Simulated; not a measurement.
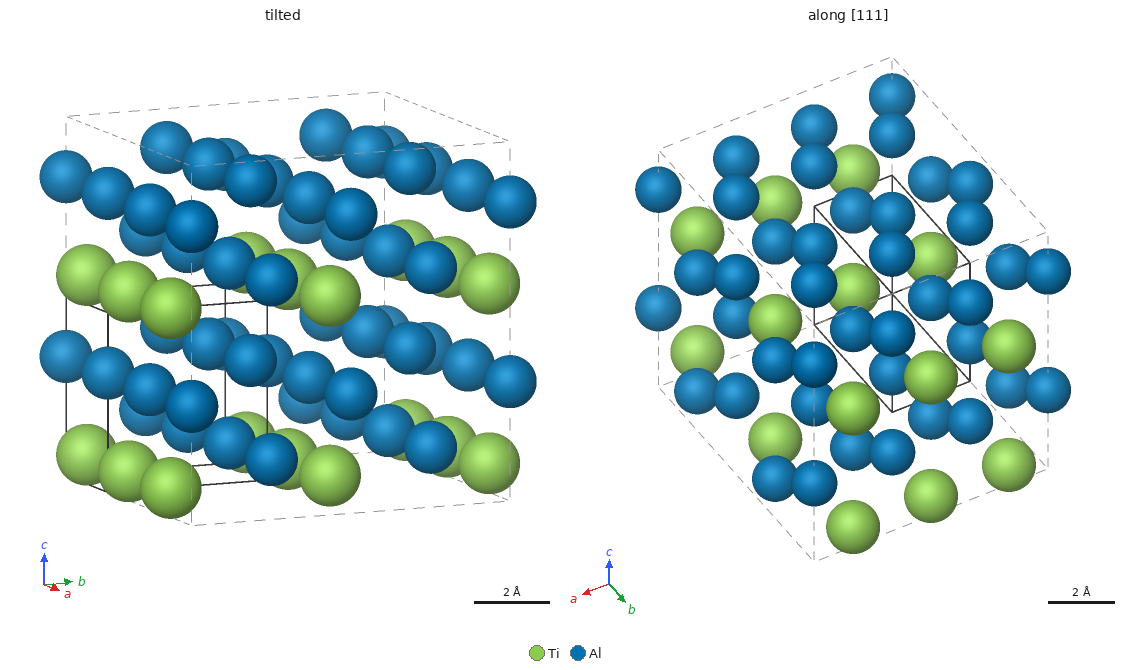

View slightly off an axis and along [111], drawn as a spheres-only model. The solid frame is a single unit cell within a 3×2×2 block. Cell: a = 2.785 Å, b = 4.675 Å, c = 4.902 Å, α = 90.00°, β = 90.00°, γ = 90.00°.

- The solid is TiAl$_{3}$.
- Within 0.01 Å the space group is Pmm2 (No. 25), primitive orthorhombic.
- Counting shared atoms by their share gives 1 Ti, 3 Al, or 4 atoms.

Provenance: a structure listed in the Materials Project. The cell was then strained or its atoms displaced on purpose. The atoms were relaxed in a fixed cell with DFT r2SCAN, scalar-relativistic, plane waves, PAW.

The r2SCAN relaxation behind this (4 atoms in its input) needed 2.7 min of wall time on 2 threads of Arm Neoverse V2, with a peak memory of 0.9 GiB. The host was shared, and the program was a development build.
